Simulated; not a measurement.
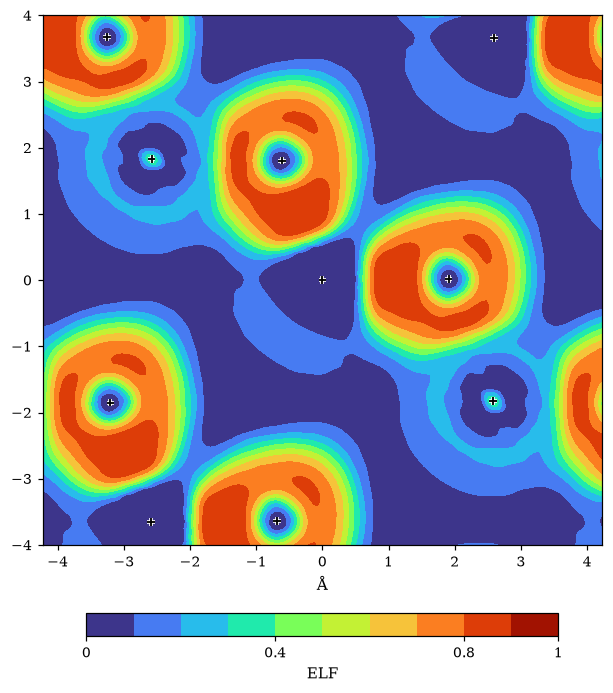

The electron localisation function on a plane through atoms (crosses mark nuclei in the plane).

Theory: DFT PBE, scalar-relativistic, plane waves, PAW.

Candidates:
A. Al$_{3}$Ga$_{4}$P$_{8}$ (cell charge −2, with a compensating background) (cell with a defect), a = 7.79 Å, b = 7.79 Å, c = 7.79 Å, α = 90.08°, β = 119.95°, γ = 119.95°. Spin-polarised.
B. AlGaN$_{2}$, a = 7.75 Å, b = 7.75 Å, c = 7.75 Å, α = 109.37°, β = 109.37°, γ = 109.68°. Space group P-4m2; a cell that goes back to a database of computed crystals (as listed there, or changed since), not necessarily the ambient phase.

> Which system is this?

Candidate B: AlGaN$_{2}$ on the (100) plane of the calculation cell, which holds Al, Ga and N. Al–N (1.91 Å): the ELF peaks at about 0.90 between the atoms; a polar covalent bond. Ga–N (1.97 Å): the ELF peaks at about 0.85 in the valence shell of N, 0.7 Å from its nucleus, and is about 0.50 at the midpoint.

Wall-clock times: PBE single point (32 atoms), 12 s on 4 threads of Arm Neoverse N1; PBE relaxation (15 atoms), 66 s on 4 threads of Intel Xeon at 2.5 GHz (Skylake/Cascade Lake). The times give a sense of scale, and aren't a controlled comparison. The hosts were shared, so the times are rough. The program was a development build.
